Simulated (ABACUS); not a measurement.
## Energy of YB2 along an even scaling of the cell

System: YB2 (3 atoms in the cell).
Method: Kohn-Sham DFT of a periodic cell, PBE, PseudoDojo NC SR 0.4.1 PBE standard, no spin polarisation (ABACUS 3.10.1).

The 7 runs differ only in the geometry, by an even scaling of the cell at fixed fractional positions. The structure derives from an entry of the Crystallography Open Database.

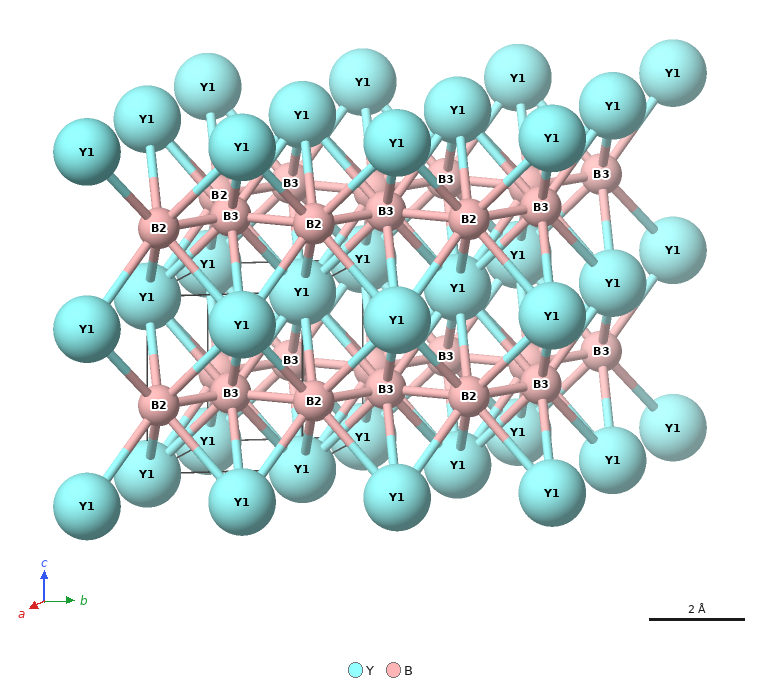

Figure 1. The structure of run 4 (ball-and-stick view of the cell of the calculation, repeated 2 × 3 × 2, seen slightly off an axis; atoms are numbered from 1 in the order of the input).

**Input of run 4**
```
INPUT_PARAMETERS
suffix              YB2
calculation         scf
basis_type          pw
pseudo_dir          ./
symmetry            1
dft_functional      pbe
ecutwfc             76
pseudo_rcut         10
nspin               1
nbands              13
ks_solver           dav
smearing_method     fd
smearing_sigma      0.00367493
scf_thr             1e-08
scf_nmax            100
mixing_type         broyden
mixing_beta         0.7
cal_force           1
cal_stress          1
kpar                4
```

**File STRU of run 4**
```
ATOMIC_SPECIES
Y 88.9058 Y.upf
B 10.8100 B.upf

LATTICE_CONSTANT
1.8897261246

LATTICE_VECTORS
3.3042000000 0.0000000000 0.0000000000
-1.6521000000 2.8615211392 0.0000000000
0.0000000000 0.0000000000 3.8465000000

ATOMIC_POSITIONS
Direct

Y
0.0
1
0.0000000000 0.0000000000 0.0000000000 1 1 1

B
0.0
2
0.6666666667 0.3333333333 0.5000000000 1 1 1
0.3333333333 0.6666666667 0.5000000000 1 1 1
```

**File KPT of run 4**
```
K_POINTS
0
Gamma
9 9 7 0 0 0
```

Command:
```bash
OMP_NUM_THREADS=1 mpirun -np 4 abacus > log
```

Run 3 differs from it as follows:
```diff
-3.3042000000 0.0000000000 0.0000000000
--1.6521000000 2.8615211392 0.0000000000
-0.0000000000 0.0000000000 3.8465000000
+3.2820234929 0.0000000000 0.0000000000
+-1.6410117464 2.8423157207 0.0000000000
+0.0000000000 0.0000000000 3.8206837859
```

**Results, with one run withheld**

| run | volume per atom (Å³) | free energy per atom, from the lowest run given (meV) | pressure (GPa) |
| --- | --- | --- | --- |
| 1 | 11.396 | 22.66 | 10.92 |
| 2 | 11.638 | 9.29 | 6.75 |
| 3 | 11.880 | ? | ? |
| 4 | 12.123 | 0.00 | −0.45 |
| 5 | 12.365 | 3.02 | −3.55 |
| 6 | 12.608 | 10.52 | −6.37 |
| 7 | 12.850 | 22.09 | −8.93 |

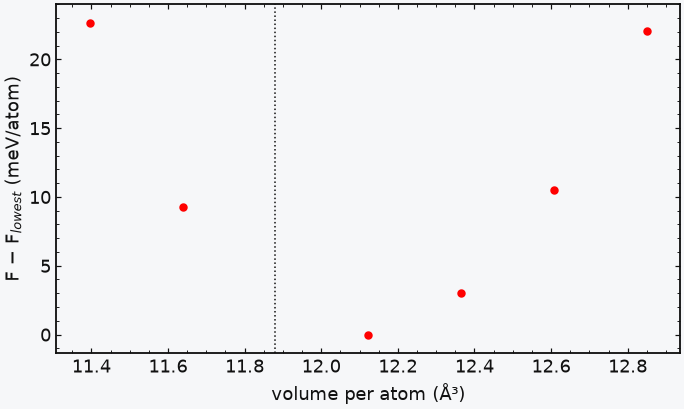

Figure 2. Free energy per atom of the runs given; the dotted line marks run 3.

Fit the runs given and predict run 3.

A cubic polynomial in V^(−2/3) (the Birch–Murnaghan form), fitted to the 6 runs given, misses them by at most 0.01 meV per atom. With x = V^(−2/3) − 0.18926 Å⁻², it reads F = 0.077108 − 431.48 x + 3.8867e+05 x² − 1.2115e+05 x³ (meV per atom). At run 3 it gives 1.93 meV per atom, and the run itself gives 1.92. The slope of the fit gives a pressure −dF/dV of 3.02 GPa there, and the run prints 2.98 GPa. The fit has its minimum at 12.092 Å³ per atom, where V d²F/dV² gives 165 GPa. Cell shape and fractional positions are held, so this is the stiffness under even scaling; the relaxed bulk modulus wasn't computed.

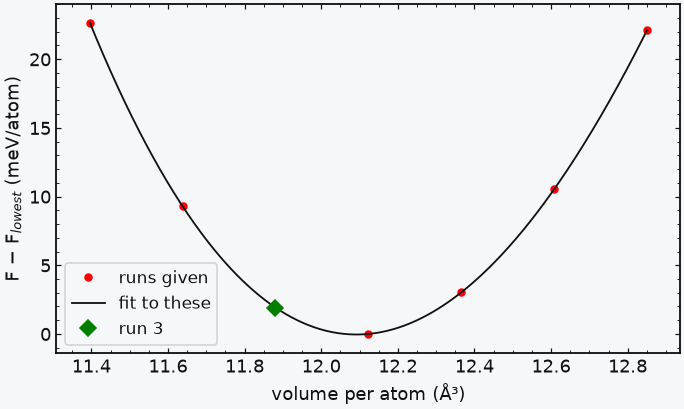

Figure 3. The fit and the withheld run.

**Some lines of the output (run 3)**
```
[...]
                          Volume (Bohr^3) = 240.52
                             Volume (A^3) = 35.6414
 E_Fermi        0.9188251487         12.5012574887
 E_Fermi        0.9028413794         12.2837871501
 E_Fermi        0.9093395979         12.3721999491
 E_Fermi        0.9085956462         12.3620779665
 E_Fermi        0.9087632024         12.3643576856
 E_Fermi        0.9087975655         12.3648252197
 E_KS(sigma->0) -93.4867825794       -1271.9529307673
 E_Fermi        0.9087940922         12.3647779624
 final etot is -1271.9571339 eV
 EFERMI = 12.364777962 eV
 TOTAL-PRESSURE: 29.793009 KBAR
 !FINAL_ETOT_IS -1271.9571338532964546 eV
```

Time and hardware: 7 timed runs behind this (PBE equation of state; inputs of 3 atoms) took 3.1 to 3.5 s of wall time each (median 3.4 s), on 4 MPI ranks of AMD EPYC 9R45 (Zen 5). The hosts were shared, so the times are rough.
